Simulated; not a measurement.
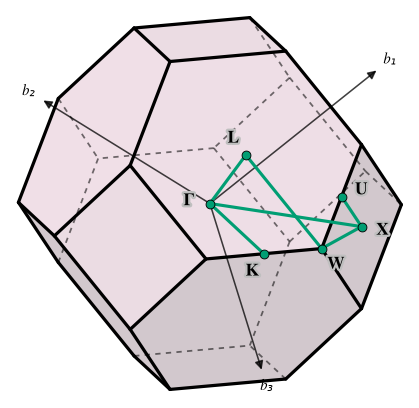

For Na2Te, a calculation's input that goes back to an entry of the Crystallography Open Database (an earlier step may have relaxed or displaced it): the figure shows the first Brillouin zone with its special points and a band path. Symmetry computed with spglib at a tolerance of 0.002 Å; standard conventional cell.

Labels and path follow the convention of Hinuma et al. (2017), as computed by seekpath; the arrows show the directions of the reciprocal primitive vectors b₁, b₂, b₃.

### Which Bravais lattice has this zone?

A face-centred cubic lattice (cF; extended symbol cF2). The zone is a truncated octahedron in its combinatorial type: 14 faces (6 with 4 edges, 8 with 6 edges), 36 edges, 24 vertices.

### In which order does the conventional band path visit the special points?

Γ–X–U | K–Γ–L–W–X

The LDA single point behind this (3 atoms in its input) took 0.66 s of wall time on one thread (processor not recorded). The program was a development build.
